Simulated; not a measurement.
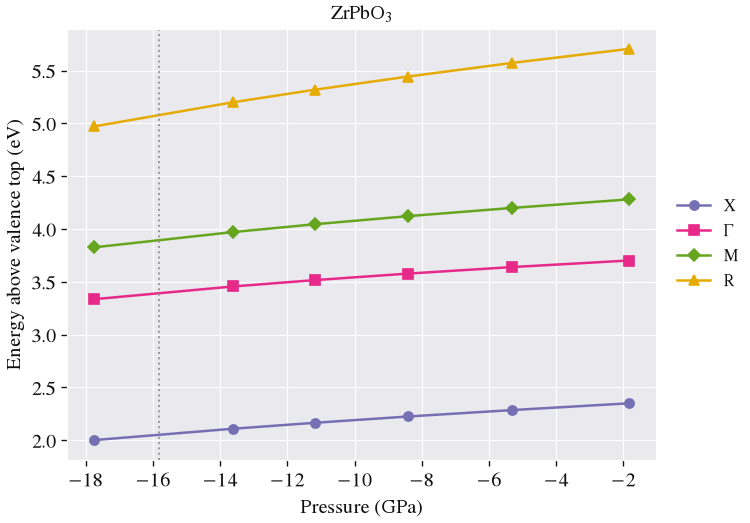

Lowest conduction level at each named k point, counted from the valence-band top at M. One run is left out (dotted line).

System: cubic perovskite-type ZrPbO₃, space group Pm-3m, 5 atoms in the cell. The cell is scaled uniformly. Method: LDA, all-electron LAPW, no spin polarisation, no spin-orbit coupling, 6×6×6 k mesh, Fermi-Dirac smearing of 0.05 eV.

| pressure | X (eV) | Γ (eV) | M (eV) | R (eV) | volume (Å³/atom) |
| --- | --- | --- | --- | --- | --- |
| −17.7 GPa | 2.00 | 3.34 | 3.83 | 4.97 | 15.81 |
| −13.6 GPa | 2.11 | 3.46 | 3.97 | 5.20 | 15.21 |
| −11.2 GPa | 2.17 | 3.52 | 4.05 | 5.32 | 14.91 |
| −8.4 GPa | 2.23 | 3.58 | 4.12 | 5.44 | 14.61 |
| −5.3 GPa | 2.29 | 3.64 | 4.20 | 5.57 | 14.32 |
| −1.8 GPa | 2.35 | 3.70 | 4.28 | 5.71 | 14.02 |

Fill in the row for −15.8 GPa.

Fits through the other points give 2.05 eV at X, 3.39 eV at Γ, 3.90 eV at M and 5.08 eV at R (parabolas). The run itself gives 2.05, 3.40, 3.90 and 5.08 eV, within 0.01 eV of the estimates.

Which of these conduction levels is lowest, and does that change?

The lowest is the one at X, over the whole range, so among these points the gap stays indirect.

Spin-orbit coupling is left out, which matters for Pb. ZrPbO3 is cubic only at high temperature; at room temperature it is distorted.

Cost: 7 timed runs behind this (LDA single point; inputs of 5 atoms) took 7.5 to 8 s of wall time each (median 7.6 s), on 4 threads of Intel Xeon Platinum 8259CL (Skylake/Cascade Lake). Launch command: `dft run input.yaml --threads 4 --pin off --max-ram 12288MiB --backend cpu --events-out ev --progress --plain --runs-dir out`. The hosts were shared with other jobs. The program was a development build.
